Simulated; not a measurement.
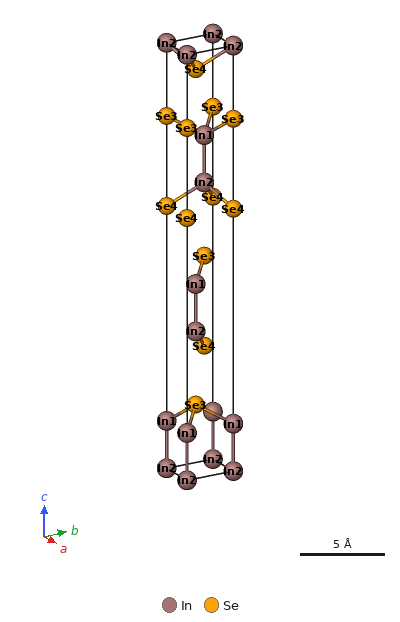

Figure 1. The input geometry of the first run (ball-and-stick view of the cell 3 times as large as that of the calculation, set on its symmetry axes, seen slightly off an axis; atoms are numbered from 1 in the order of the input). Near neighbours in the crystal (not all of them lie inside the picture): In has 1 In at 2.88 Å and 3 Se at 2.69 Å; Se has 3 In at 2.69 Å.

# Two runs on InSe

System: InSe (R3m, 4 atoms in the cell).
Method of the first run: Kohn-Sham DFT of a periodic cell, PBE, SPMS NC, no spin polarisation.

The structure derives from an entry of the Crystallography Open Database. Text and figures count atoms from 1; the logs count them from 0 in places.

**Input file, the first run**
```yaml
crystal:
  lattice:
    - [2.0392256448, 1.177347475, 8.6055322212]
    - [-2.0392256448, 1.177347475, 8.6055322212]
    - [0.0, -2.35469495, 8.6055322212]
  atoms:
    - { symbol: In, position: [0.8886, 0.8886, 0.8886] }
    - { symbol: In, position: [0.0, 0.0, 0.0] }
    - { symbol: Se, position: [0.1719, 0.1719, 0.1719] }
    - { symbol: Se, position: [0.3835, 0.3835, 0.3835] }
hamiltonian:
  xc: pbe
  pseudopotentials: { kind: nc, source: spms }
kpoints:
  mp_grid: { grid: [8, 8, 8] }
scf:
  occupations: { method: fermi_dirac, width: 0.05 }
output:
  forces: true
  stress: true
  eigenvalues: true
```

Command:
```bash
dft run input.yaml --threads 2 --pin off --max-ram 5120MiB --backend cpu --events-out ev --progress --plain --runs-dir out
```

Hardware: 2 threads of INTEL XEON PLATINUM @ 2.30GHz (Emerald Rapids), 24 GiB of memory available, shared host.

**Output, shortened to warnings, some set-up lines, iterations and results (the first run)**
```
Basis set: ecut = 816.3415873796399 eV, 6599 PW (Γ), FFT grids on a1−a3, a2−a3, a3, exchange–correlation on 80×80×180 points (8 copies of the dense FFT grid, shifted against one another)
Symmetry: 6 space group operations
k-points: 65 of 512 (time reversal used)
Initial density: superposition of atomic densities (chi_scale 0.1, normalization cell, long waves kept (reshape's long-wave potential 0.81 eV rms))
[...]
SCF iter   1: F=—  HF=-9598.943964 eV  |F-HF|=—  |Δ(HF+E_count)|=         —  Δρ=5.41e-2  dr2=2.10e1  ethr=3.10e-3  ⟨swp⟩=6.2  Hψ=9022  notcnv=0
SCF iter   2: F=—  HF=-9596.663002 eV  |F-HF|=—  |Δ(HF+E_count)|=    2.28e0  Δρ=2.78e-2  dr2=7.19e0  ethr=3.10e-3  ⟨swp⟩=3.8  Hψ=4540  notcnv=0  defer=41
SCF iter   3: F=—  HF=-9595.454051 eV  |F-HF|=—  |Δ(HF+E_count)|=    1.21e0  Δρ=7.10e-3  dr2=1.18e-1  ethr=3.10e-3  ⟨swp⟩=3.4  Hψ=4733  notcnv=0  defer=46
SCF iter   4: F=—  HF=-9595.436434 eV  |F-HF|=—  |Δ(HF+E_count)|=   1.76e-2  Δρ=2.32e-3  dr2=1.08e-2  ethr=2.03e-4  ⟨swp⟩=2.9  Hψ=4127  notcnv=0  defer=64
SCF iter   5: F=—  HF=-9595.438730 eV  |F-HF|=—  |Δ(HF+E_count)|=   2.30e-3  Δρ=7.44e-4  dr2=1.05e-3  ethr=1.86e-5  ⟨swp⟩=2.0  Hψ=3585  notcnv=0  defer=64
SCF iter   6: F=—  HF=-9595.439506 eV  |F-HF|=—  |Δ(HF+E_count)|=   7.76e-4  Δρ=2.19e-4  dr2=9.13e-5  ethr=1.82e-6  ⟨swp⟩=2.0  Hψ=3448  notcnv=0  defer=64
SCF iter   7: F=—  HF=-9595.439938 eV  |F-HF|=—  |Δ(HF+E_count)|=   4.32e-4  Δρ=5.08e-5  dr2=4.88e-6  ethr=1.57e-7  ⟨swp⟩=2.0  Hψ=3372  notcnv=0  defer=64
SCF iter   8: F=—  HF=-9595.439949 eV  |F-HF|=—  |Δ(HF+E_count)|=   1.05e-5  Δρ=1.99e-5  dr2=8.51e-7  ethr=8.42e-9  ⟨swp⟩=2.1  Hψ=3850  notcnv=0  defer=64
SCF iter   9: F=-9595.439950 eV  HF=-9595.439950 eV  |F-HF|=2.96e-8  |Δ(HF+E_count)|=   9.69e-7  Δρ=5.33e-6  dr2=6.42e-8  ethr=1.72e-10  ⟨swp⟩=13.3  Hψ=15743  notcnv=0
SCF 1 converged in 9 iterations: F = -9595.439950 eV  dr2 = 6.42e-8
SCF converged after 9 iterations
Free energy (F): -9595.439950 eV
Harris-Foulkes:  -9595.439950 eV  (|F-HF|=2.96e-8)
Internal energy: -9595.439820 eV  (E = F + TS)
E sigma→0 (E₀):  -9595.439885 eV
Entropy (-TS):   -0.000130 eV (-0.032 meV/atom)
Fermi energy:    7.588703 eV
--- Per-component energies (eV) ---
  E_band       = -899.332434
  E_kinetic    = 5365.828285
  E_local      = -6919.679851  (includes V_loc(G=0)·N_el)
  E_nonlocal   = -3431.054115
  E_hartree    = 2764.211098
  E_xc         = -2113.724879
  E_vxc        = -1442.849515  (∫ρ·V_xc dr)
  E_ewald      = -5261.020358
  E_smearing   = -0.000130  (= −TS)
  E_closure    = 0.000000  (closes the sum)
  Σ components = -9595.439950   (vs F -9595.439950, Δ=0.00e0)
--- Forces (eV/Å), atoms counted from 1 ---
  atom   1  In     0.00000000    -0.00000000     0.13591303
  atom   2  In     0.00000000    -0.00000000    -0.11936250
  atom   3  Se     0.00000000     0.00000000     0.14197184
  atom   4  Se     0.00000000     0.00000000    -0.15859427
  max |Σ_I F_I| component: 7.19e-5 eV/Å
--- Stress (GPa, compression-positive) ---
        0.319139       0.000000      -0.000000
        0.000000       0.319139      -0.000000
        0.000000      -0.000000      -0.608452
  P = ⅓ Tr σ = 0.0099 GPa (0.099 kbar)
```

For the second run the input was changed thus:
```diff
-  xc: pbe
-  pseudopotentials: { kind: nc, source: spms }
+  xc: r2scan
+  pseudopotentials: { kind: paw }
```

What does this change do to the results?

The total energies belong to different models, so their difference says nothing on which is more stable or more accurate. The gap on the mesh goes from 0.28 to 0.69 eV. The pressure goes from 0.01 to −1.78 GPa. The largest force goes from 0.159 to 0.402 eV/Å. The functional changes from PBE to r2SCAN. The SCF takes 7 iterations against 9. The default cutoff goes from 816.3 to 500 eV with the change. The plane waves at Γ go from 6599 to 3163. The two runs start from different initial densities, which also moves the count.

**Output, shortened to warnings, some set-up lines, iterations and results (the second run)**
```
Basis set: ecut = 500 eV, 3163 PW (Γ), FFT grids on a1−a3, a2−a3, a3, exchange–correlation on 120×120×288 points (64 copies of the dense FFT grid, shifted against one another)
Symmetry: 6 space group operations
k-points: 65 of 512 (time reversal used)
Initial density: superposition of atomic densities (neutral atoms: chi_scale 0, normalization atom), corrected by the library's trained network
[...]
SCF iter   1: F=—  HF=-22182.566893 eV  |F-HF|=—  |Δ(HF+E_count)|=         —  Δρ=5.99e-3  dr2=4.07e-2  dr2_τ=1.28e-2  ethr=1.77e-3  ⟨swp⟩=6.6  Hψ=9648  notcnv=0
SCF iter   2: F=—  HF=-22182.573755 eV  |F-HF|=—  |Δ(HF+E_count)|=   6.86e-3  Δρ=2.48e-3  dr2=5.36e-3  dr2_τ=2.85e-4  ethr=7.01e-5  ⟨swp⟩=2.0  Hψ=4371  notcnv=0  defer=69
SCF iter   3: F=—  HF=-22182.574061 eV  |F-HF|=—  |Δ(HF+E_count)|=   3.06e-4  Δρ=7.64e-4  dr2=7.40e-4  dr2_τ=2.25e-5  ethr=9.25e-6  ⟨swp⟩=2.2  Hψ=3424  notcnv=0  defer=4
SCF iter   4: F=—  HF=-22182.574132 eV  |F-HF|=—  |Δ(HF+E_count)|=   7.09e-5  Δρ=1.98e-4  dr2=6.83e-5  dr2_τ=2.32e-6  ethr=1.28e-6  ⟨swp⟩=2.6  Hψ=3619  notcnv=0  defer=4
SCF iter   5: F=—  HF=-22182.574142 eV  |F-HF|=—  |Δ(HF+E_count)|=   9.90e-6  Δρ=5.60e-5  dr2=4.77e-6  dr2_τ=1.27e-7  ethr=1.18e-7  ⟨swp⟩=3.0  Hψ=4091  notcnv=0  defer=4
SCF iter   6: F=—  HF=-22182.574144 eV  |F-HF|=—  |Δ(HF+E_count)|=   2.28e-6  Δρ=1.45e-5  dr2=5.12e-7  dr2_τ=7.01e-9  ethr=8.23e-9  ⟨swp⟩=2.1  Hψ=3449  notcnv=0  defer=4
SCF iter   7: F=-22182.574145 eV  HF=-22182.574145 eV  |F-HF|=2.36e-8  |Δ(HF+E_count)|=   2.05e-7  Δρ=5.14e-6  dr2=4.40e-8  dr2_τ=2.49e-9  ethr=1.72e-10  ⟨swp⟩=6.9  Hψ=8992  …
SCF 1 converged in 7 iterations: F = -22182.574145 eV  dr2 = 4.40e-8
SCF converged after 7 iterations
Free energy (F): -22182.574145 eV
Harris-Foulkes:  -22182.574145 eV  (|F-HF|=2.36e-8)
Internal energy: -22182.574140 eV  (E = F + TS)
E sigma→0 (E₀):  -22182.574142 eV
Entropy (-TS):   -0.000004 eV (-0.001 meV/atom)
Fermi energy:    6.651129 eV
--- Per-component energies (eV) ---
  E_band       = -991.448209
  E_kinetic    = 720.077115
  E_local      = -8091.533481  (includes V_loc(G=0)·N_el)
  E_nonlocal   = -454.652924
  E_hartree    = 3722.540145
  E_xc         = -596.503877
  E_vxc        = -422.166182  (∫ρ·V_xc dr)
  E_paw        = -12219.881916  (= ΣΔE_a)
  E_vpaw       = -213.408818  (= ΣTr[D̂ρ^β])
  E_aug_tail   = -0.000396  (compensation charges beyond the density's cutoff)
  E_vtau       = 25.161504  (kinetic-family band-sum trace: ∫τ·v_τ [+ j·A + Jᵃ·Aᵃ] dr)
  E_ewald      = -5261.020358
  E_core_change = -1.598449  (= ΣΔE_core)
  E_smearing   = -0.000004  (= −TS)
  E_closure    = -0.000000  (closes the sum)
  Σ components = -22182.574145   (vs F -22182.574145, Δ=0.00e0)
--- Forces (eV/Å), atoms counted from 1 ---
  atom   1  In     0.00000000    -0.00000000     0.01583367
  atom   2  In    -0.00000000    -0.00000000     0.00187121
  atom   3  Se     0.00000000     0.00000000     0.38395049
  atom   4  Se     0.00000000     0.00000000    -0.40164098
  max |Σ_I F_I| component: 1.44e-5 eV/Å
--- Stress (GPa, compression-positive) ---
       -1.521688       0.000000       0.000000
        0.000000      -1.521688       0.000000
        0.000000       0.000000      -2.296225
  P = ⅓ Tr σ = -1.7799 GPa (-17.799 kbar)
```

**The two runs side by side**

| quantity | the first run | the second run |
| --- | --- | --- |
| outcome | converged | converged |
| free energy per atom (eV) | −2398.8600 | −5545.6435 |
| gap on the mesh (eV) | 0.28 | 0.69 |
| pressure (GPa) | 0.01 | −1.78 |
| largest force (eV/Å) | 0.159 | 0.402 |
| SCF iterations | 9 | 7 |
| irreducible k-points | 65 | 65 |
| plane waves at Γ | 6599 | 3163 |
| wall time (shared host) | 16 s | 12 s |
